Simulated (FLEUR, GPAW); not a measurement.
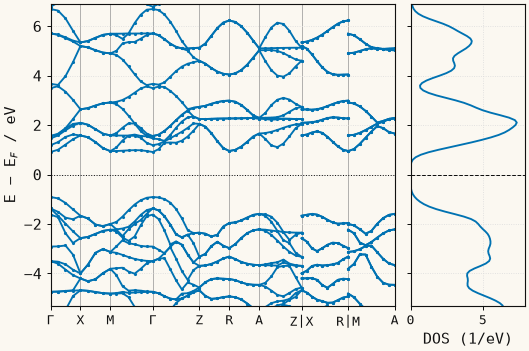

Band structure and density of states. Energies are counted from the Fermi level. The DOS curve is built from the levels of the k mesh with Gaussians 0.55 eV wide, which also blur the band edges; ripples of that width can come from the mesh.

**Which system does the plot belong to?**
A. rutile TiO2, space group P4_2/mnm (No. 136), 6 atoms in the cell (a = 4.600 Å, c = 2.959 Å (tetragonal axes)); PBEsol
B. WSi2, space group I4/mmm (No. 139), 3 atoms in the primitive cell (a = 3.214 Å, c = 7.830 Å (tetragonal axes)); PBEsol
C. CsCl-type TiAl, space group Pm-3m (No. 221), 2 atoms in the cell (cubic a = 3.179 Å); PBEsol
D. B6Si, space group Pm-3m, 7 atoms in the cell (cubic a = 4.130 Å); PBEsol

A. A semiconductor. The gap along this path is 1.82 eV and direct: both edges lie at Γ. At M the lowest conduction band lies only 0.03 eV higher. The top valence level at Γ is a single band, not degenerate (spin aside). The top valence band spans 1.6 eV and the lowest conduction band 1.1 eV. A primitive tetragonal lattice: the path Γ–X–M–Γ–Z–R–A–Z|X–R|M–A runs through the special points of its Brillouin zone.

Level of theory: PBEsol, all-electron, no spin polarisation, no spin-orbit coupling, 6×6×9 k mesh, Fermi-Dirac smearing of 0.05 eV; code FLEUR MaX-R8.1 (later development tree).

LDA, GGA and most meta-GGA functionals understate gaps. The cell is a database's computed one.

Wall time of the runs: PBEsol band structure in GPAW (2 runs, 2 to 3 atoms), 27 to 75 s each on one thread of Arm Neoverse V2; PBEsol+D3(BJ) band structure in GPAW (7 atoms), 2.3 min on one thread of Arm Neoverse V2. The hosts were shared with other jobs.
